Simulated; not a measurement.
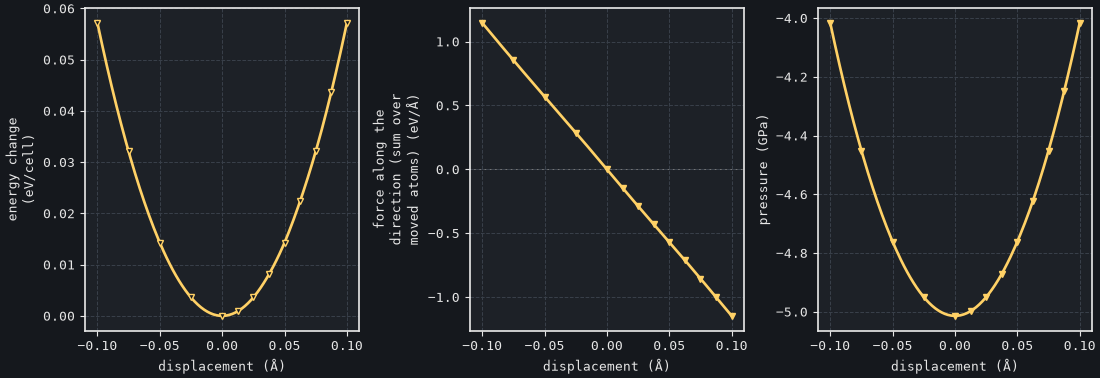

Plotted: energy change, force along the direction (sum over moved atoms) and pressure against displacement for HfN, space group F-43m (No. 216).

Structure:
```xyz
2
Lattice="0.0000 2.4548 2.4548 2.4548 0.0000 2.4548 2.4548 2.4548 0.0000" Properties=species:S:1:pos:R:3 pbc="T T T"
Hf    0.0000    0.0000    0.0000
N     3.6822    3.6822    3.6822
```

Calculation: all atoms of one element of a crystal moved along a line, all else fixed, by plane-wave density functional theory with PAW datasets, free energies less that of the undisturbed cell, pressure positive in compression; scalar-relativistic. Level: PBEsol, no spin polarisation.

- wave cutoff: 420 eV
- k mesh: 16×16×16
- occupations: Gaussian
- smearing width: 0.15 eV
- k shift: (0, 0, 0) (mesh steps)
- start: as given
- moved element: Hf
- direction: (0, 0, 1) (Cartesian unit vector)

The points at displacement −0.075, −0.025, 0.05 and 0.1 follow from computed ones by symmetry.

**Is the starting structure at a minimum along this coordinate?**

Yes: the energy rises on both sides of the starting structure, which is therefore a minimum along this path.

**How does the force along the direction (sum over moved atoms) vary with displacement?**

It falls from 1.15 eV/Å at displacement −0.1000 Å to −1.15 eV/Å at 0.1000 Å, and changes sign near 0.000 Å.

Limits of the calculation: no spin polarisation, a magnetic state may lie lower; reference crystal is not relaxed.

The computed values:

```json
{"displacement (Å)": "-0.1000", "energy change (eV/cell)": "0.0572", "force along the direction (sum over moved atoms) (eV/Å)": "1.15", "pressure (GPa)": "-4.016"}
{"displacement (Å)": "-0.0750", "energy change (eV/cell)": "0.0321", "force along the direction (sum over moved atoms) (eV/Å)": "0.85", "pressure (GPa)": "-4.451"}
{"displacement (Å)": "-0.0500", "energy change (eV/cell)": "0.0143", "force along the direction (sum over moved atoms) (eV/Å)": "0.57", "pressure (GPa)": "-4.761"}
{"displacement (Å)": "-0.0250", "energy change (eV/cell)": "0.0036", "force along the direction (sum over moved atoms) (eV/Å)": "0.29", "pressure (GPa)": "-4.950"}
{"displacement (Å)": "0.0000", "energy change (eV/cell)": "0.0000", "force along the direction (sum over moved atoms) (eV/Å)": "0.00", "pressure (GPa)": "-5.014"}
{"displacement (Å)": "0.0125", "energy change (eV/cell)": "0.0009", "force along the direction (sum over moved atoms) (eV/Å)": "-0.14", "pressure (GPa)": "-4.998"}
{"displacement (Å)": "0.0250", "energy change (eV/cell)": "0.0036", "force along the direction (sum over moved atoms) (eV/Å)": "-0.29", "pressure (GPa)": "-4.950"}
{"displacement (Å)": "0.0375", "energy change (eV/cell)": "0.0081", "force along the direction (sum over moved atoms) (eV/Å)": "-0.43", "pressure (GPa)": "-4.871"}
{"displacement (Å)": "0.0500", "energy change (eV/cell)": "0.0143", "force along the direction (sum over moved atoms) (eV/Å)": "-0.57", "pressure (GPa)": "-4.761"}
{"displacement (Å)": "0.0625", "energy change (eV/cell)": "0.0224", "force along the direction (sum over moved atoms) (eV/Å)": "-0.71", "pressure (GPa)": "-4.622"}
{"displacement (Å)": "0.0750", "energy change (eV/cell)": "0.0321", "force along the direction (sum over moved atoms) (eV/Å)": "-0.85", "pressure (GPa)": "-4.451"}
{"displacement (Å)": "0.0875", "energy change (eV/cell)": "0.0437", "force along the direction (sum over moved atoms) (eV/Å)": "-1.00", "pressure (GPa)": "-4.249"}
{"displacement (Å)": "0.1000", "energy change (eV/cell)": "0.0572", "force along the direction (sum over moved atoms) (eV/Å)": "-1.15", "pressure (GPa)": "-4.016"}
```

Run times: 9 of the runs behind this (PBEsol single point; inputs of 2 atoms) took 5.9 to 45 s of wall time each (median 34 s), on one thread of Intel Xeon at 2.7 GHz. Launch command: `dft run input.yaml --threads 1 --pin off --max-ram 2560MiB --backend cpu --events-out ev --progress --plain --runs-dir out`. The hosts were shared, and the program was a development build.
